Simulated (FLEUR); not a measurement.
## A series of single points on SnSb

System: SnSb (2 atoms in the cell).
Method: Kohn-Sham DFT of a periodic cell, PBE, all-electron, no spin polarisation (FLEUR MaX-R8.1 (later development tree)).

The 7 runs differ only in the geometry, by an even scaling of the cell at fixed fractional positions. The structure derives from an entry of the Crystallography Open Database.

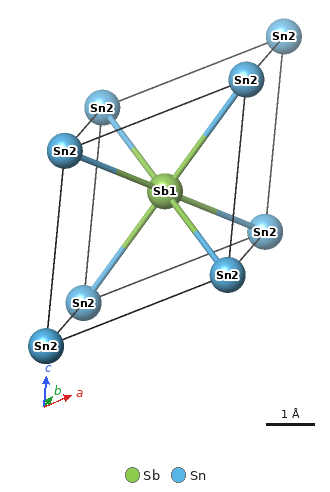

Figure 1. The structure of run 4 (ball-and-stick view of the reduced cell, seen slightly off an axis; atoms are numbered from 1 in the order of the input).

## Input of run 4
```
<?xml version="1.0" encoding="UTF-8" standalone="no"?>
<fleurInput fleurInputVersion="0.39">
   <comment>
      SnSb                                                                                                
   </comment>
   <calculationSetup>
      <cutoffs Kmax="4.1" Gmax="12.7" GmaxXC="12.7" numbands="0"/>
      <scfLoop itmax="60" minDistance="0.00001" maxIterBroyd="15" imix="Anderson" alpha="0.05" precondParam="0.0" spinf="2.0" sdNocoIR="T"/>
      <coreElectrons ctail="T" frcor="F" kcrel="0" coretail_lmax="0"/>
      <xcFunctional name="pbe" relativisticCorrections="F"/>
      <magnetism jspins="1"/>
      <soc l_soc="F" theta="0.0" phi="0.0" spav="F"/>
      <expertModes spex="0" secvar="F"/>
      <geometryOptimization l_f="T" forcealpha="1.0" forcemix="BFGS" epsdisp="0.0005" epsforce="0.0002"/>
      <ldaU l_linMix="F" mixParam="0.05" spinf="1.0"/>
   </calculationSetup>
   <cell>
      <bzIntegration valenceElectrons="43.0" mode="hist" fermiSmearingEnergy="0.00183747">
         <kPointListSelection listName="default-1"/>
         <!-- k-points included here -->
         <xi:include xmlns:xi="http://www.w3.org/2001/XInclude" href="kpts.xml"> </xi:include>
      </bzIntegration>
      <!-- symmetry operations included here -->
      <xi:include xmlns:xi="http://www.w3.org/2001/XInclude" href="sym.xml"> </xi:include>
      <bulkLattice scale="1.0">
         <bravaisMatrix>
            <row-1>    4.0693639814836287     2.3494483901933219     6.7534038146747495</row-1>
            <row-2>   -4.0693639814836287     2.3494483901933219     6.7534038146747495</row-2>
            <row-3>    0.0000000000000000    -4.6988967801976713     6.7534038146747495</row-3>
         </bravaisMatrix>
      </bulkLattice>
   </cell>
   <atomSpecies>
      <species name="Antimony (Sb)" element="Sb" atomicNumber="51">
         <mtSphere radius="2.6" gridPoints="879" logIncrement="0.015"/>
         <atomicCutoffs lmax="11" lnonsphr="8"/>
         <electronConfig flipSpins="F">
            <coreConfig>(1s1/2) (2s1/2) (2p1/2) (2p3/2) (3s1/2) (3p1/2) (3p3/2) (4s1/2) (3d3/2) (3d5/2)</coreConfig>
            <valenceConfig>(4p1/2) (4p3/2) (5s1/2) (4d3/2) (4d5/2) (5p1/2) (5p3/2)</valenceConfig>
            <stateOccupation state="(5p1/2)" spinUp="0.500000" spinDown="0.500000"/>
            <stateOccupation state="(5p3/2)" spinUp="1.000000" spinDown="1.000000"/>
         </electronConfig>
         <energyParameters s="5" p="5" d="5" f="4"/>
         <lo type="SCLO" l="1" n="4" eDeriv="0"/>
         <lo type="SCLO" l="1" n="4" eDeriv="1"/>
         <lo type="SCLO" l="2" n="4" eDeriv="0"/>
         <lo type="SCLO" l="2" n="4" eDeriv="1"/>
         <lo type="SCLO" l="0" n="5" eDeriv="2"/>
         <lo type="SCLO" l="3" n="4" eDeriv="2"/>
      </species>
      <species name="Tin (Sn)" element="Sn" atomicNumber="50">
         <mtSphere radius="2.6" gridPoints="879" logIncrement="0.015"/>
         <atomicCutoffs lmax="11" lnonsphr="8"/>
         <electronConfig flipSpins="F">
            <coreConfig>(1s1/2) (2s1/2) (2p1/2) (2p3/2) (3s1/2) (3p1/2) (3p3/2) (3d3/2) (3d5/2)</coreConfig>
            <valenceConfig>(4s1/2) (4p1/2) (4p3/2) (5s1/2) (4d3/2) (4d5/2) (5p1/2) (5p3/2)</valenceConfig>
            <stateOccupation state="(5p1/2)" spinUp="0.333333" spinDown="0.333333"/>
            <stateOccupation state="(5p3/2)" spinUp="0.666667" spinDown="0.666667"/>
         </electronConfig>
         <energyParameters s="5" p="5" d="4" f="4"/>
         <lo type="SCLO" l="0" n="4" eDeriv="0"/>
         <lo type="SCLO" l="1" n="4" eDeriv="0"/>
         <lo type="SCLO" l="1" n="4" eDeriv="1"/>
         <lo type="SCLO" l="2" n="4" eDeriv="2"/>
         <lo type="SCLO" l="3" n="4" eDeriv="2"/>
      </species>
   </atomSpecies>
   <atomGroups>
      <atomGroup species="Antimony (Sb)">
         <relPos label="                   1">1.000/2.000 1.000/2.000 1.000/2.000</relPos>
         <force calculate="T" relaxXYZ="TTT"/>
      </atomGroup>
      <atomGroup species="Tin (Sn)">
         <relPos label="                   2">.0000000000 .0000000000 .0000000000</relPos>
         <force calculate="T" relaxXYZ="TTT"/>
      </atomGroup>
   </atomGroups>
   <output dos="F" band="F" slice="F">
      <checks vchk="F" cdinf="F"/>
      <bandDOS minEnergy="-.5*Htr" maxEnergy="0.5*Htr" sigma="0.015" storeEVData="T"/>
      <vacuumDOS vacdos="F" integ="F" star="F" nstars="0" locx1="0.0" locy1="0.0" locx2="0.0" locy2="0.0" nstm="0" tworkf="0.0"/>
      <unfoldingBand unfoldBand="F" supercellX="1" supercellY="1" supercellZ="1"/>
      <plotting iplot="0" polar="F">
         <plot TwoD="T" vec1="  1.0  0.0  0.0" vec2="  0.0  1.0  0.0" vec3="  0.0  0.0  1.0" zero="  0.0  0.0  0.0" file="plot"/>
      </plotting>
      <chargeDensitySlicing numkpt="0" minEigenval="0.0" maxEigenval="0.0" nnne="0" pallst="F"/>
      <specialOutput eonly="F"/>
      <moessbauerParams electricFieldGradient="T" isomerShift="T" coreHyperfine="T" valenceHyperfine="T"/>
      <magneticCircularDichroism mcd="F" energyLo="-10.0" energyUp="0.0"/>
   </output>
  <!-- We include the file relax.xml here to enable relaxations (see documentation) -->
  <xi:include xmlns:xi="http://www.w3.org/2001/XInclude" href="relax.xml"> <xi:fallback/> </xi:include>
</fleurInput>
```

Command:
```bash
inpgen -f crystal.txt -profile fastHighL; fleur_MPI
```

Run 5 has the same physical settings and fractional positions; its lattice vectors (Å) are:
```
   2.167676    1.251508    3.597415
  -2.167676    1.251508    3.597415
   0.000000   -2.503017    3.597415
```

## Results, with one run withheld

| run | volume per atom (Å³) | free energy per atom, from the lowest run given (meV) |
| --- | --- | --- |
| 1 | 26.982 | 45.62 |
| 2 | 27.556 | 26.94 |
| 3 | 28.130 | 13.62 |
| 4 | 28.704 | 5.04 |
| 5 | 29.278 | ? |
| 6 | 29.852 | 0.00 |
| 7 | 30.426 | 2.68 |

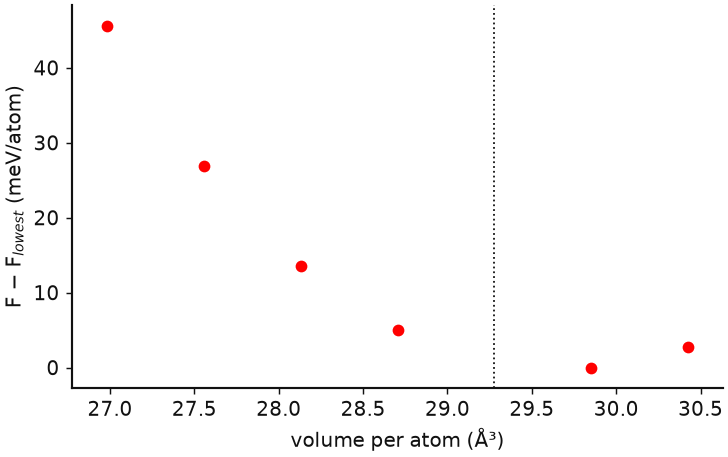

Figure 2. Free energy per atom of the runs given; the dotted line marks run 5.

Fit the runs given and predict run 5.

A cubic polynomial in V^(−2/3) (the Birch–Murnaghan form), fitted to the 6 runs given, misses them by at most 0.01 meV per atom. With x = V^(−2/3) − 0.10701 Å⁻², it reads F = 6.6821 + 5174.6 x + 9.9155e+05 x² + 5.2693e+06 x³ (meV per atom). At run 5 it gives 0.65 meV per atom, and the run itself gives 0.65. The fit has its minimum at 29.669 Å³ per atom, where V d²F/dV² gives 49.6 GPa. Cell shape and fractional positions are held, so this is the stiffness under even scaling; the relaxed bulk modulus wasn't computed.

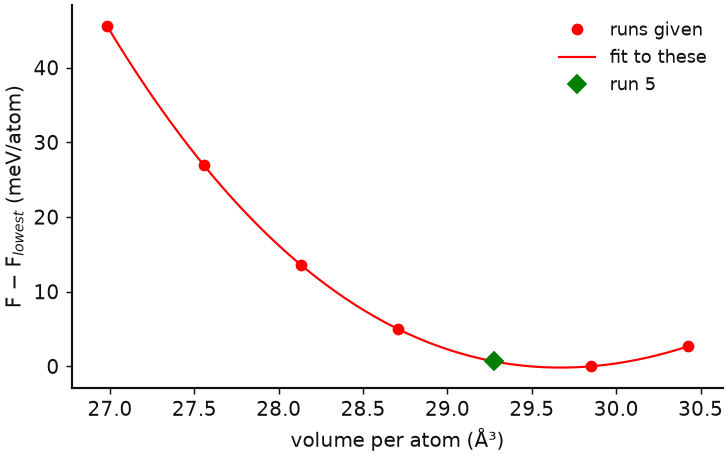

Figure 3. The fit and the withheld run.

## Output (run 5)
```
Welcome to FLEUR        (www.flapw.de)
      MaX-Release 8.1          (www.max-centre.eu)

 ========== k-point set info ==========
 Selected k-point list: default-1
 k-point list type: mesh
 8 x 8 x 8
 Number of k points: 65

 ------------Calculation Setup---------------------------
 Number of MPI-tasks      :            1
 Number of PE/node        :            1
 Number of OMP-threads    :            1
 Most efficient MPI parallelization for:
           1           5          13          65
 Additional eigenvalue parallelization possible
 Number of basis functions:          559
 Approximate size of matrices (H+S) per k-point:         0.005 GB
 --------------------------------------------------------

 Iteration:     1   Distance:       4.56015860 me/bohr^3

 Iteration:     2   Distance:       4.27093488 me/bohr^3

 Iteration:     3   Distance:       1.54760291 me/bohr^3

 Iteration:     4   Distance:       0.42582104 me/bohr^3

 Iteration:     5   Distance:       0.33902745 me/bohr^3

 Iteration:     6   Distance:       0.05980977 me/bohr^3

 Iteration:     7   Distance:       0.01419380 me/bohr^3

 Iteration:     8   Distance:       0.01322431 me/bohr^3

 Iteration:     9   Distance:       0.00234792 me/bohr^3

 Iteration:    10   Distance:       0.00033444 me/bohr^3

 Iteration:    11   Distance:       0.00023159 me/bohr^3

 Iteration:    12   Distance:       0.00003129 me/bohr^3

 Iteration:    13   Distance:       0.00001354 me/bohr^3

 Iteration:    14   Distance:       0.00000373 me/bohr^3

 ********************************************************************
 Run finished successfully
 Stop message:
   all done
 ********************************************************************
```

Wall times with 2 atoms in the input: PBE equation of state (6 runs), 88 s to 1.8 min each; PBE single point, 3.1 min. They ran on one thread of Arm Neoverse V1. Each time covers all that its run computed. The hosts were shared with other jobs.
